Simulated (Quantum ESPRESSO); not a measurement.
System: SiO2, space group Imma, 12 atoms in the primitive cell. The cell is scaled at fixed shape and fractional positions. At 18.92 Å³/atom, a = 7.08 Å, b = 7.08 Å, c = 7.08 Å, α = 136.18°, β = 94.40°, γ = 101.64°. Computed with Quantum ESPRESSO: PBE, SSSP 1.3 efficiency PBE, no spin polarisation, no spin-orbit coupling, 5×5×5 k mesh, 748 eV cutoff, Fermi-Dirac smearing of 0.05 eV.

At 18.92 Å³/atom the lowest conduction level lies 5.41 eV (Γ) above the valence top at Γ.

How does this level move from 17.81 Å³/atom to 19.67 Å³/atom?

Γ falls by 0.34 eV. A straight line against ln V has a slope of −3.4 eV at Γ. The points bend away from straight lines by up to 0.03 eV, so these are means over the range.

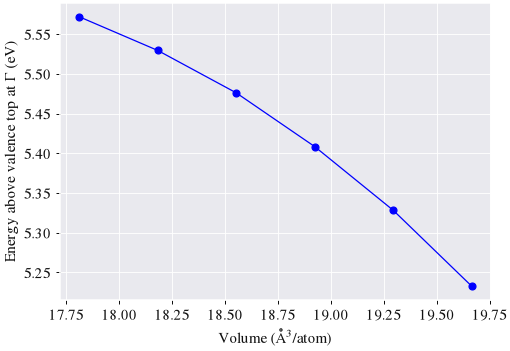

Lowest conduction level at Γ, counted from the valence-band top at Γ.

| volume | Γ (eV) | pressure (GPa) |
| --- | --- | --- |
| 17.81 Å³/atom | 5.57 | 10.1 |
| 18.18 Å³/atom | 5.53 | 6.8 |
| 18.55 Å³/atom | 5.48 | 3.7 |
| 18.92 Å³/atom | 5.41 | 1.0 |
| 19.30 Å³/atom | 5.33 | −1.5 |
| 19.67 Å³/atom | 5.23 | −3.8 |

LDA, GGA and most meta-GGA functionals understate gaps. The usual form of SiO2 is α-quartz. A mesh with an odd division misses points of the zone boundary, where a smaller gap can lie.

Cost: 6 timed runs behind this (PBE single point; inputs of 12 atoms) needed 3.2 to 3.7 min of wall time each (median 3.3 min), on 2 MPI ranks of Arm Neoverse V1. Launch command: `OMP_NUM_THREADS=1 mpirun -n 2 pw.x -nk 2 -in pw.in > pw.out`. The hosts were shared with other jobs. Quantum ESPRESSO was version 7.5.
